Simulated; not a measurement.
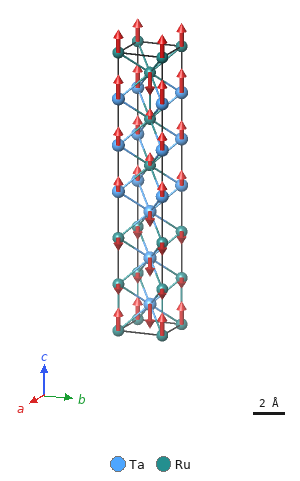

This is a relaxation of an interface cell of composition TaRu. The starting structure is drawn; red arrows show the displacements (the part carried along by the change of the cell is left out), 10 times their true length.

A ball-and-stick model of the cell of the calculation, seen slightly off an axis.

Case: antiphase boundary on (0 0 1), species swapped.

These are results of an electronic-structure code, DFT PBE, scalar-relativistic, plane waves, PAW, not measurements. Set-up: plane-wave cutoff 420 eV; k-point mesh 10 × 10 × 2; occupations gaussian; smearing width 0.1 eV; no spin polarisation; cell relaxed at fixed a, b, alpha, beta, gamma; force threshold 0.02 eV/Å; at most 45 steps.

### Describe the change and its energy.

The largest moves relative to the cell, 0.17 Å, are those of Ta atoms. By element the largest moves are Ta 0.17 Å, Ru 0.16 Å. The volume changes by +0.6 %, with a = b unchanged at 3.174 Å, c 19.042 → 19.157 Å (+0.6 %). Near-neighbour distances that change, for instance: Ru–Ru 3.174 → 2.959 Å, Ru–Ru 2.748 → 2.951 Å, Ru–Ta 2.748 → 2.578 Å, Ta–Ta 2.748 → 2.884 Å. After 5 accepted moves (7 points after the start) the energy has fallen by 0.876 eV per cell of the calculation. The largest force component goes from 2.4 to 0.011 eV/Å. The pressure goes from 1.05 to 1.21 GPa. The line search rejected the trial step at point 2 of the run, counted from 0. The SCF was repeated once at an unchanged geometry on a basis and grid sized afresh for the cell, which shifted the energy by 0.5 meV per cell of the calculation at most. The run took 3.8 min on 2 threads of AMD EPYC 7R43 64-Core Processor (Zen 3), on a shared host, peak memory 1 GiB.
